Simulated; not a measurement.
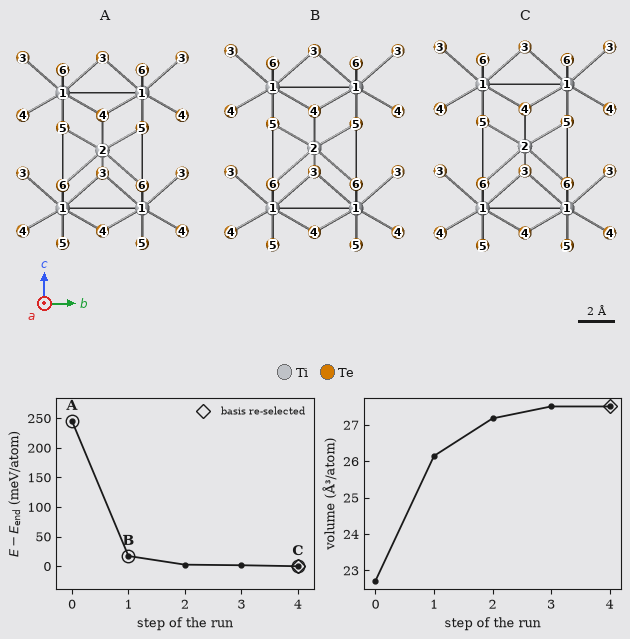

Frames of a relaxation of crystalline TiTe$_{2}$ (a generated structure, set up in P4_2/nmc) (coarse preliminary run), marked on the history of the run. Style: ball-and-stick. Shown: the cell of the calculation, along the a axis.

Case: O → Te, Zr → Ti on all its sites, cell and atoms relaxed.

Theory: DFT r2SCAN, scalar-relativistic, plane waves, PAW. (plane-wave cutoff 500 eV; k-point mesh 4 × 4 × 4; occupations gaussian; smearing width 0.1 eV; no spin polarisation; cell and atoms relaxed; force threshold 0.05 eV/Å; at most 60 steps)

Question: Describe the path.

Answer: The largest moves relative to the cell, 0.015 Å, are those of Te3, Te4, Te5 and Te6. Te5 goes along +c. Ti stays in place. Cell: a = b 4.545 → 4.831 Å (+6.3 %), c 6.598 → 7.071 Å (+7.2 %). Volume +21.1 %. Among the contacts that change: Ti1–Te3 3.028 → 3.220 Å, Ti1–Te4 2.617 → 2.796 Å. The space group stays P4_2/nmc (No. 137). After 3 accepted moves (4 points after the start) the energy has fallen by 245 meV per atom. Largest force component: 0.45 eV/Å at the start, 0.0069 eV/Å at the end. The pressure goes from 19.17 to 0.04 GPa. At 1 point the geometry stayed and the basis and grid were re-selected for the new cell (energy shift of 1.7 meV per atom at most each time). The run took 2.9 min on 1 thread of Intel(R) Xeon(R) Processor @ 2.50GHz (Skylake/Cascade Lake) (shared host), peak memory 0.82 GiB. Energy changes below include the shifts from bases selected anew. From step 0 to 1: volume +15.1 %, energy −228 meV per atom. From step 1 to 4: volume +5.2 %, energy −17.3 meV per atom.
